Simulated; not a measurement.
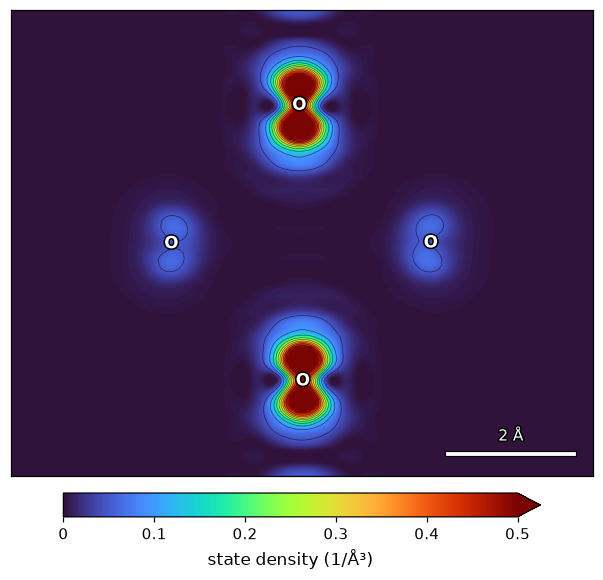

Figure. A tin vacancy in SnO2 (48-site supercell, relaxed). Density of the Kohn–Sham states between +0.68 and +0.78 eV from the Fermi level, scaled to one electron: a map on a plane through the defect site (centre) and two of its neighbours; periodic copies of the defect may show near the edges.

Host space group Imma; k mesh 1×2×2, Gaussian smearing of 0.05 eV; spin-polarised. The host cell comes from a database of computed structures, not from a measurement. Periodic copies of the defect are only 6.8 Å apart, so its states may overlap. The defect started at one place with small seeded moments; other sites and spin states weren't tried.

These are results of DFT PBE, scalar-relativistic, plane waves, PAW, not measurements.

In a PAW calculation such maps are meaningful between the atoms, not at the nuclei.

Describe this state.

The state is localised: about 95 % of it stands above the even share that like atoms far from the site hold, and about 90 % lies on the four atoms within 2.2 Å of the site, out of 47. The largest shares are on two O atoms 2.2 Å from the site (80 % together).
- Shares are sums over atomic cells sized by the Bader volumes.
- Projected on a minimal set of atomic orbitals, a measure other than the cells, its character is O 2p (over 95 %).
- The window holds 1 spin-orbital, empty, all of one spin.
- The perfect supercell's gap on this k mesh is 0.6 eV (semilocal functionals narrow gaps, and a coarse mesh can miss the band edges).

Run times: 3.5 min (state densities), 23 s (perfect supercell) and 4.7 min (neutral defect), on 4 threads of Arm Neoverse N1, on a shared host.
